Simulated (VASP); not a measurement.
System: SiO₂, space group P6_422 (No. 181).

Input file:
```
SYSTEM = SiO2
  PREC = Accurate
  ENCUT = 520
  EDIFF = 1E-6
  ISMEAR = 0
  SIGMA = 0.02
  LREAL = .FALSE.
  LASPH = .TRUE.
  NELM = 60
  ALGO = Fast
  ISIF = 2
  LWAVE = .FALSE.
  LCHARG = .FALSE.
  GGA = CA
  KPAR = 4
```

Command:
```bash
cat potpaw_LDA.64/Si/POTCAR potpaw_LDA.64/O/POTCAR > POTCAR
mpirun -np 4 vasp_std > vasp.out
```

How it was computed, with VASP 6.6.1: plane-wave DFT, no spin polarisation; energies at scaled volumes of the given cell, shape and fractions fixed, counted from the fit's minimum, third-order Birch-Murnaghan fit. Level: LDA.

- k mesh: 6×6×4
- occupations: Gaussian
- smearing width: 0.02 eV
- potentials: VASP PAW LDA potentials, recommended
- wave cutoff: 520 eV

Predict the energy and pressure against volume. The volume takes the values 12.99, 13.26, 13.53, 13.80, 14.07 Å³/atom.

A third-order Birch–Murnaghan fit gives V0 = 13.56 Å³/atom, B0 = 187 GPa and B′ = 3.9. The energy is 15.29 meV/atom at volume 12.99 Å³/atom and 10.44 meV/atom at 14.07 Å³/atom; the lowest computed point is at volume 13.53 Å³/atom (0.05 meV/atom), and no other minimum shows. The pressure falls from 8.58 GPa at volume 12.99 Å³/atom to −6.60 GPa at 14.07 Å³/atom, and changes sign near 13.54 Å³/atom.

```json
{"volume (Å³/atom)": "12.99", "energy (meV/atom)": "15.29", "pressure (GPa)": "8.58"}
{"volume (Å³/atom)": "13.26", "energy (meV/atom)": "4.15", "pressure (GPa)": "4.22"}
{"volume (Å³/atom)": "13.53", "energy (meV/atom)": "0.05", "pressure (GPa)": "0.24"}
{"volume (Å³/atom)": "13.80", "energy (meV/atom)": "2.35", "pressure (GPa)": "-3.36"}
{"volume (Å³/atom)": "14.07", "energy (meV/atom)": "10.44", "pressure (GPa)": "-6.60"}
```

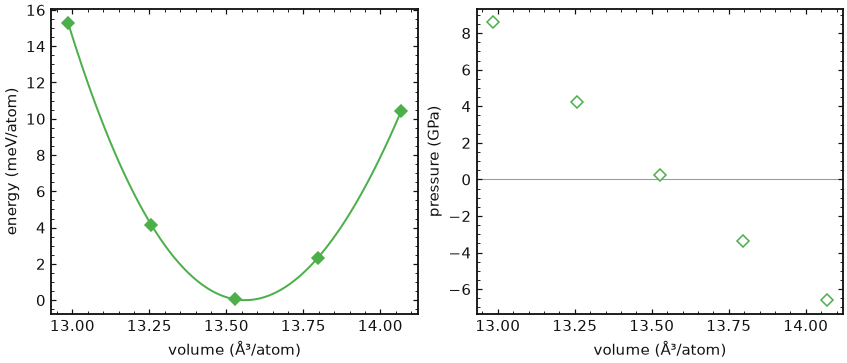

Limits of the calculation: the atomic fractions, and in a volume scan the shape, are frozen while scaling, which makes layered, chain and framework solids too stiff.

Timing: 6 timed runs behind this (LDA equation of state; inputs of 9 atoms) took 60 s to 5.6 min of wall time each (median 70 s), on 4 MPI ranks of AMD EPYC 7R13 (Zen 3). The hosts were shared, so the times are rough.
